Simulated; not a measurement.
Band-structure calculation, with input and output: CdTe (part 1 of 2)

- system: CdTe (Cmcm, 4 atoms in the cell)
- method: DFT, PBE, PAW with the program's default frozen-core files, scalar-relativistic, no spin polarisation

The structure derives from a Materials Project entry. It belongs to a series of runs on one base structure; here: PAW files in place of LAPW. Figures and captions count atoms from 1; the log counts them from 0 in places.

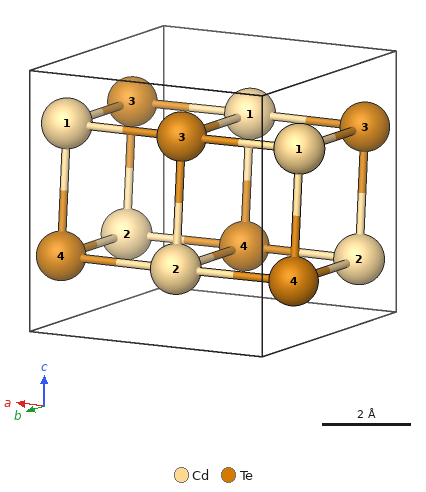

*The structure as given in the input (ball-and-stick view of the cell 2 times as large as that of the calculation, set on its symmetry axes, seen at an oblique angle; atoms are numbered from 1 in the order of the input).*

### Input
```yaml
crystal:
  lattice:
    - [3.065291, -3.094609, 0.0]
    - [3.065291, 3.094609, 0.0]
    - [0.0, 0.0, 6.090652]
  atoms:
    - { symbol: Cd, position: [0.27703, 0.72297, 0.75] }
    - { symbol: Cd, position: [0.72297, 0.27703, 0.25] }
    - { symbol: Te, position: [0.766137, 0.233863, 0.75] }
    - { symbol: Te, position: [0.233863, 0.766137, 0.25] }
kpoints:
  mp_grid: { grid: [9, 9, 6] }
  band_path:
    path:
      - [0.0, 0.0, 0.0]
      - [-0.5, 0.5, 0.0]
      - [-0.4952854913, 0.5047145087, 0.0]
      - [0.4952854913, 0.4952854913, 0.0]
      - [0.0, 0.0, 0.0]
      - [0.0, 0.0, 0.5]
      - [0.4952854913, 0.4952854913, 0.5]
      - [-0.4952854913, 0.5047145087, 0.5]
      - [-0.5, 0.5, 0.5]
    npoints: 14
scf:
  occupations: { method: fermi_dirac, width: 0.05 }
hamiltonian:
  xc: pbe
  pseudopotentials: { kind: paw }
output:
  forces: true
  stress: true
  eigenvalues: true
  efg: { contact_densities: true }
  populations: true
  bader: true
  dos: { projected: true, de: 0.2, e_range: [-14, 8] }
  write_density: true
  write_potential: true
  elf: true
  volumetric_format: npy
```

Run as:
```bash
dft run input.yaml --threads 1 --pin off --max-ram 4096MiB --backend cpu --events-out ev --progress --plain --runs-dir out
```

### What the program printed
```
Cd, Te: output.efg is read without spin–orbit coupling, which moves field gradients at and beside such atoms by some per cent and up to a factor of two; PAW files take it under magnetization.noncollinear and magnetization.spin_orbit
Engine: dft, x86_64-unknown-linux-gnu
Pseudopotentials: kind: paw
Pseudopotential: Cd, paw, valence charge 20, recommended cutoff 420 eV (normal), Cd.paw
Pseudopotential: Te, paw, valence charge 16, recommended cutoff 420 eV (normal), Te.paw
Functional definition: PBE
  parameter kappa = 0.804
  parameter beta = 0.06672455060314922
  exchange = pbe_x(kappa = kappa, mu = beta*pi^2/3)
  correlation = pbe_c(beta = beta)
Crystal: 4 atoms, lattice volume = 115.550 Å³
Basis set: ecut = 420 eV, 2273 PW (Γ), exchange–correlation on 60×60×90 points (8 copies of the dense FFT grid, shifted against one another)
Bands: 44, of which v1, the nominal top of the filled ones, is band 36 counted from 1 (35 counted from 0)
Symmetry: 8 space group operations
Space group: Cmcm (ITA 63), of the structure as read, at distance tolerance 4.9e-5 Å
k-points: 100 of 486
Non-local potential: Cd, projectors of the file, l = 0: 3, l = 1: 2, l = 2: 2, l = 3: 1
Non-local potential: Te, projectors of the file, l = 0: 2, l = 1: 2, l = 2: 2, l = 3: 2
PAW form: soft (Blöchl's): semilocal exchange-correlation on the pseudo side does not see the compensation charge
PAW one-centre angular grid: Cd, 590 points (default); XC on 64 Gauss nodes
PAW one-centre angular grid: Te, 590 points (default); XC on 64 Gauss nodes
Initial density: superposition of atomic densities (neutral atoms: chi_scale 0, normalization atom), corrected by the library's trained network
Initial wavefunctions: pseudopotential atomic-orbital guess
Functional: x = pbe(κ = 0.804, μ = 0.2195149727645171), c = pbe(β = 0.06672455060314922)
SCF iter   1: F=—  HF=-30469.951754 eV  |F-HF|=—  |Δ(HF+E_count)|=         —  Δρ=1.25e-3  dr2=3.66e-3  ethr=1.77e-3  ⟨swp⟩=7.2  Hψ=17322  notcnv=0  defer=40
preconditioner: auto → LDOS  [metal: Δε(μ)=0.015 eV  Ē_g=11.314 eV  σ=0.050 eV  W_gap=0.08  n_scr=36 (ndim 8)  ℏωp=20.7 eV  f_vac=0.029  D(μ)=2.15/eV (n_scr^D=14)  β→1.0]
SCF iter   2: F=—  HF=-30469.951371 eV  |F-HF|=—  |Δ(HF+E_count)|=   3.82e-4  Δρ=3.73e-4  dr2=1.17e-4  ethr=5.09e-6  ⟨swp⟩=2.4  Hψ=7339  notcnv=0  defer=169
SCF iter   3: F=—  HF=-30469.951433 eV  |F-HF|=—  |Δ(HF+E_count)|=   6.11e-5  Δρ=2.47e-4  dr2=6.08e-5  ethr=1.63e-7  ⟨swp⟩=2.0  Hψ=7775  notcnv=0  defer=169
SCF iter   4: F=—  HF=-30469.951376 eV  |F-HF|=—  |Δ(HF+E_count)|=   5.63e-5  Δρ=4.84e-5  dr2=1.57e-6  ethr=8.45e-8  ⟨swp⟩=2.0  Hψ=7566  notcnv=0  defer=169
iter 5 did not close the SCF: its close was put off for the readings that it lacked (scf_convergence_deferred on its scf_iter line)
SCF iter   5: F=-30469.951378 eV  HF=-30469.951378 eV  |F-HF|=2.99e-8  |Δ(HF+E_count)|=   1.35e-6  Δρ=7.91e-6  dr2=4.60e-8  ethr=2.18e-9  ⟨swp⟩=2.0  Hψ=7780  notcnv=0  defer=169
SCF iter   6: F=-30469.951378 eV  HF=-30469.951378 eV  |F-HF|=1.80e-9  |Δ(HF+E_count)|=   4.98e-8  Δρ=2.69e-6  dr2=6.89e-9  ethr=6.39e-11  ⟨swp⟩=11.8  Hψ=31147  notcnv=0
SCF 1 converged in 6 iterations: F = -30469.951378 eV  dr2 = 6.89e-9
  greatest PAW one-centre occupation: 1.000 electrons in one spin orbital (limit 2), on the Cd atom at site 1 (counted from 0), in its partial waves of l = 0
NSCF: frozen V_eff on 113 k-points
SCF converged after 6 iterations
Free energy (F): -30469.951378 eV
Harris-Foulkes:  -30469.951378 eV  (|F-HF|=1.80e-9)
Internal energy: -30469.933945 eV  (E = F + TS)
E sigma→0 (E₀):  -30469.942662 eV
Entropy (-TS):   -0.017432 eV (-4.358 meV/atom)
Fermi energy:    9.788702 eV
--- Per-component energies (eV) ---
  E_band       = -1419.938340
  E_kinetic    = 1369.398488
  E_local      = -9253.741779  (includes V_loc(G=0)·N_el)
  E_nonlocal   = -553.145406
  E_hartree    = 4755.056851
  E_xc         = -601.033116
  E_vxc        = -650.206146  (∫ρ·V_xc dr)
  E_paw        = -17492.335852  (= ΣΔE_a)
  E_vpaw       = -1842.357456  (= ΣTr[D̂ρ^β])
  E_aug_tail   = -0.000346  (compensation charges beyond the density's cutoff)
  E_ewald      = -8694.132785
  E_smearing   = -0.017432  (= −TS)
  E_closure    = -0.000000  (closes the sum)
  Σ components = -30469.951378   (vs F -30469.951378, Δ=0.00e0)
--- Forces (eV/Å), atoms counted from 1 ---
  atom   1  Cd     0.00000000     0.04004496     0.00000000
  atom   2  Cd     0.00000000    -0.04004496    -0.00000000
  atom   3  Te     0.00000000     0.03625895     0.00000000
  atom   4  Te     0.00000000    -0.03625895    -0.00000000
  max |Σ_I F_I| component: 0.00e0 eV/Å
--- Stress (GPa, compression-positive) ---
       -0.365782       0.000000      -0.000000
        0.000000      -0.414309       0.000000
       -0.000000       0.000000      -0.011157
  P = ⅓ Tr σ = -0.2637 GPa (-2.637 kbar)
--- PAW observables at the nuclei: V_zz in 10²¹ V/m², potentials from the cell's mean, atoms counted from 1 ---
  atom   1  Cd V_zz =    +0.465860   η = 0.8606   by run symmetry: allowed
            electrostatic potential = -7706.718981 V   contact ρ = 1035917.364781 e/Å³
  atom   2  Cd V_zz =    +0.465860   η = 0.8606   by run symmetry: allowed
            electrostatic potential = -7706.718981 V   contact ρ = 1035917.364781 e/Å³
  atom   3  Te V_zz =    -0.971796   η = 0.5035   by run symmetry: allowed
            electrostatic potential = -8648.885859 V   contact ρ = 1468737.300947 e/Å³
  atom   4  Te V_zz =    -0.971796   η = 0.5035   by run symmetry: allowed
            electrostatic potential = -8648.885859 V   contact ρ = 1468737.300947 e/Å³
--- Band table (eV; the first three rows and the last of 100) ---
  k-point 0: bands = ["-92.4852", "-92.4852", "-53.5489", "-53.5488", "-53.5485", "-53.5484", "-53.5478", "-53.5476", "-26.3545", "-26.3543", "-26.3499", "-26.3497", "-26.3492", "-26.3481", "-26.3473", "-26.3468", "-26.3467", "-26.3448", "-1.6778", "-0.8630", "1.5363", "1.5501", "1.5649", "1.5868", "1.5939", "1.5953", "1.6025", "1.7055", "1.7081", "2.3401", "5.8405", "7.7690", "7.8039", "8.5353", "9.3377", "9.3795", "9.4415", "10.0823", "14.0933", "16.7761", "16.9285", "16.9610", "17.3930", "17.5332"]
  k-point 1: bands = ["-92.4852", "-92.4852", "-53.5489", "-53.5488", "-53.5485", "-53.5484", "-53.5478", "-53.5476", "-26.3544", "-26.3542", "-26.3498", "-26.3496", "-26.3492", "-26.3482", "-26.3473", "-26.3468", "-26.3465", "-26.3449", "-1.6054", "-0.8842", "1.5309", "1.5387", "1.5623", "1.5860", "1.5903", "1.6008", "1.6069", "1.6967", "1.7005", "2.1355", "6.0446", "7.8633", "7.8992", "8.5054", "8.8810", "9.2187", "9.3305", "11.1799", "14.1821", "16.2375", "16.3393", "16.5804", "16.7592", "17.9484"]
  k-point 2: bands = ["-92.4852", "-92.4852", "-53.5489", "-53.5489", "-53.5485", "-53.5484", "-53.5478", "-53.5476", "-26.3543", "-26.3542", "-26.3496", "-26.3495", "-26.3493", "-26.3486", "-26.3472", "-26.3469", "-26.3462", "-26.3452", "-1.4111", "-0.9747", "1.4955", "1.5467", "1.5673", "1.5770", "1.5819", "1.6195", "1.6221", "1.6741", "1.6779", "1.7692", "6.4613", "7.6202", "8.1272", "8.1703", "8.9060", "8.9635", "9.9604", "12.3187", "14.4505", "14.6629", "15.5406", "16.4666", "16.8255", "17.5299"]
  k-point 99: bands = ["-92.4852", "-92.4852", "-53.5490", "-53.5490", "-53.5486", "-53.5486", "-53.5477", "-53.5477", "-26.3539", "-26.3539", "-26.3496", "-26.3496", "-26.3492", "-26.3492", "-26.3459", "-26.3459", "-26.3452", "-26.3452", "-0.7387", "-0.7387", "1.4817", "1.4817", "1.6027", "1.6027", "1.6047", "1.6047", "1.7037", "1.7037", "2.1293", "2.1293", "6.0841", "6.0841", "6.7645", "6.7645", "7.2499", "7.2499", "12.1692", "12.1692", "14.5002", "14.5002", "16.5302", "16.5302", "16.6825", "16.6825"]
--- Löwdin populations: 4 sites ---
  site symbol       q [e]
     0     Cd     18.9277
     1     Cd     18.9277
     2     Te     16.8681
     3     Te     16.8681
  spilling = 0.005674 (of n_electrons = 72.000000)
--- Bader charges: 4 sites ---
  site symbol  charge [e]  shift [e]
     0     Cd      0.5498     0.0000
     1     Cd      0.5498     0.0000
     2     Te     -0.5498     0.0000
     3     Te     -0.5498     0.0000
  estimated error of the sums over rays = 3.5e-4 e
```

### File dos.tsv
```
# E-E_F[eV]	g_bin_mean(E)[states/eV]	N(E)
# format = dft-dos/2
# fermi_ev = 9.788702
# fermi_mp_grid = 9 9 6
# fermi_mp_shift = 0 0 0
# tetrahedron_fermi_ev = 9.721227
# g_bin_mean(E): the states in a bin one row spacing wide, centred on E, divided by that spacing. States that the method places at a single energy (under output.dos.method: tetrahedron, those of a tetrahedron whose four corners have one energy) are counted whole in the row whose bin holds that energy (on the edge of two bins, in the lower row). The sum of g_bin_mean over a run of rows, times the row spacing, is the number of states from half a spacing under the first of them to half a spacing over the last (a plain sum, not the trapezoid rule).
-14.000000	0.000000e0	3.600000e1
-13.800000	0.000000e0	3.600000e1
-13.600000	0.000000e0	3.600000e1
-13.400000	0.000000e0	3.600000e1
-13.200000	0.000000e0	3.600000e1
-13.000000	0.000000e0	3.600000e1
-12.800000	0.000000e0	3.600000e1
-12.600000	0.000000e0	3.600000e1
-12.400000	0.000000e0	3.600000e1
-12.200000	0.000000e0	3.600000e1
-12.000000	0.000000e0	3.600000e1
-11.800000	0.000000e0	3.600000e1
-11.600000	0.000000e0	3.600000e1
-11.400000	2.736199e-1	3.600590e1
-11.200000	9.214207e-1	3.613132e1
-11.000000	1.632542e0	3.637920e1
-10.800000	3.466133e0	3.682623e1
-10.600000	1.200727e1	3.802053e1
-10.400000	1.699016e0	4.000000e1
-10.200000	0.000000e0	4.000000e1
-10.000000	0.000000e0	4.000000e1
-9.800000	0.000000e0	4.000000e1
-9.600000	0.000000e0	4.000000e1
-9.400000	0.000000e0	4.000000e1
-9.200000	0.000000e0	4.000000e1
-9.000000	0.000000e0	4.000000e1
-8.800000	0.000000e0	4.000000e1
-8.600000	0.000000e0	4.000000e1
-8.400000	1.136213e1	4.000000e1
-8.200000	6.854213e1	4.947630e1
-8.000000	1.343867e1	5.813053e1
-7.800000	4.300029e0	5.911986e1
-7.600000	2.327800e0	5.987759e1
-7.400000	2.923901e-2	6.000000e1
-7.200000	0.000000e0	6.000000e1
-7.000000	0.000000e0	6.000000e1
-6.800000	0.000000e0	6.000000e1
-6.600000	0.000000e0	6.000000e1
-6.400000	0.000000e0	6.000000e1
-6.200000	0.000000e0	6.000000e1
-6.000000	0.000000e0	6.000000e1
-5.800000	0.000000e0	6.000000e1
-5.600000	0.000000e0	6.000000e1
-5.400000	0.000000e0	6.000000e1
-5.200000	0.000000e0	6.000000e1
-5.000000	1.158603e-1	6.000000e1
-4.800000	9.002288e-1	6.009831e1
-4.600000	1.515731e0	6.034204e1
-4.400000	2.180553e0	6.070349e1
-4.200000	3.170868e0	6.123540e1
-4.000000	3.442409e0	6.191162e1
-3.800000	3.526508e0	6.264473e1
-3.600000	1.858792e0	6.319049e1
-3.400000	1.188004e0	6.346465e1
-3.200000	1.119596e0	6.369286e1
-3.000000	1.318456e0	6.391892e1
-2.800000	1.640298e0	6.422650e1
-2.600000	1.992529e0	6.457774e1
-2.400000	2.381358e0	6.503795e1
-2.200000	2.301229e0	6.549976e1
-2.000000	2.588193e0	6.596972e1
-1.800000	3.356680e0	6.657945e1
-1.600000	3.343490e0	6.725636e1
-1.400000	3.167331e0	6.791684e1
-1.200000	2.674765e0	6.849596e1
-1.000000	2.966024e0	6.903735e1
-0.800000	3.405712e0	6.969677e1
-0.600000	3.196848e0	7.035075e1
```

Cost: a run of the calculation behind this (4 atoms in its input) took 71 s of wall time on one thread of Arm Neoverse V1, with a peak memory of 0.68 GiB. The host was shared, and the program was a development build.
